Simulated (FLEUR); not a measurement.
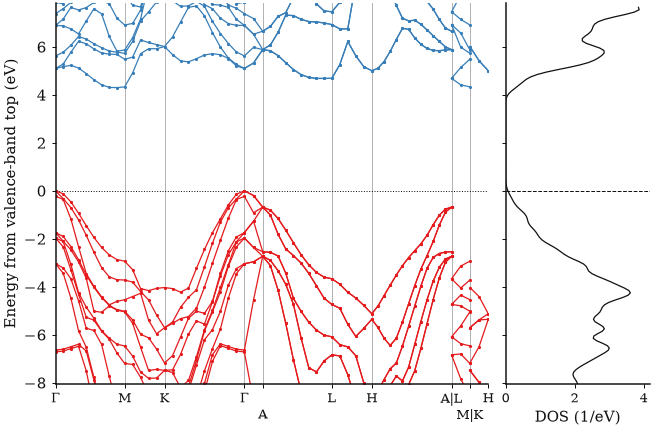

Band structure and density of states of C, space group P6_3/mmc (No. 194), 8 atoms in the cell (a = 2.522 Å, c = 8.237 Å (hexagonal axes)). FLEUR MaX-R8.1 (later development tree); LDA (Wigner correlation), all-electron, no spin polarisation, no spin-orbit coupling, 12×12×4 k mesh, Fermi-Dirac smearing of 0.05 eV. Energies are counted from the top of the valence band. The DOS curve is built from the levels of the k mesh with Gaussians 0.55 eV wide, which also blur the band edges; ripples of that width can come from the mesh.

An insulator. The gap along this path is 4.30 eV and indirect, from the valence-band top at Γ to the conduction-band bottom between Γ and M; the smallest direct gap is 5.10 eV, at Γ. At M the lowest conduction band lies only 0.03 eV higher. Two bands meet at the valence-band top at Γ: it is doubly degenerate (spin aside). The top valence band spans 5.1 eV and the lowest conduction band 2.5 eV. The direct gaps are 10.13 eV at H, 5.10 eV at Γ and 7.26 eV at M.

LDA, GGA and most meta-GGA functionals understate gaps. This is a hexagonal form of diamond, not graphite.

Run time: the Wigner band structure behind this (8 atoms in its input) took 4.2 min of wall time on one thread of Arm Neoverse V1. The command was `inpgen -f crystal.txt -profile fastHighL; fleur_MPI; fleur_MPI (bands)`. The host was shared with other jobs.
